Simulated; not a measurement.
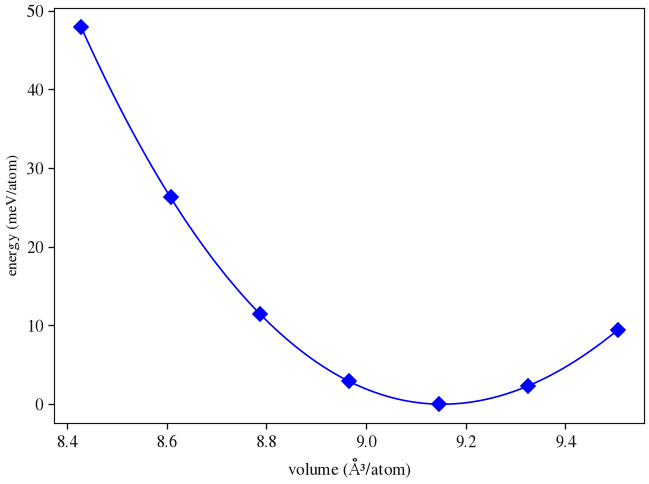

The plot gives the computed energy against volume for BN, space group P6_3/mmc (No. 194).

Structure:
```cif
data_structure
_symmetry_space_group_name_H-M 'P 1'
_symmetry_Int_Tables_number 1
_cell_length_a 2.4982
_cell_length_b 2.4982
_cell_length_c 6.6357
_cell_angle_alpha 90.000
_cell_angle_beta 90.000
_cell_angle_gamma 120.000
_cell_volume 35.87
loop_
_atom_site_label
_atom_site_type_symbol
_atom_site_fract_x
_atom_site_fract_y
_atom_site_fract_z
_atom_site_occupancy
N1 N 0.66667 0.33333 0.25000 1
N2 N 0.33333 0.66667 0.75000 1
B1 B 0.66667 0.33333 0.75000 1
B2 B 0.33333 0.66667 0.25000 1
```

Calculation: all-electron LAPW DFT, no spin polarisation; energies at scaled volumes of the given cell, shape and fractions fixed, counted from the fit's minimum, third-order Birch-Murnaghan fit. Level: PBE.

- k mesh: 12×12×4
- occupations: Fermi–Dirac
- smearing width: 0.05 eV
- potentials: all electron LAPW, scalar relativistic
- program settings: basis error eV/atom 0.001

From this curve and the settings, what does the calculation give for the pressure at the same points?

The pressure falls from 22.57 GPa at volume 8.4286 Å³/atom to −8.33 GPa at 9.5046 Å³/atom, and changes sign near 9.15 Å³/atom.

```
volume (Å³/atom)  pressure (GPa)
          8.4286           22.57
          8.6079           16.19
          8.7872           10.36
          8.9666            5.04
          9.1459            0.18
          9.3252           -4.26
          9.5046           -8.33
```

Keep in mind: the atomic fractions, and in a volume scan the shape, are frozen while scaling, which makes layered, chain and framework solids too stiff.

Time and hardware: a run of the PBE equation of state behind this (4 atoms in its input) needed 1.9 min (wall time) on 2 threads of Arm Neoverse N1. The host was shared, so the time is rough. The program was a development build.
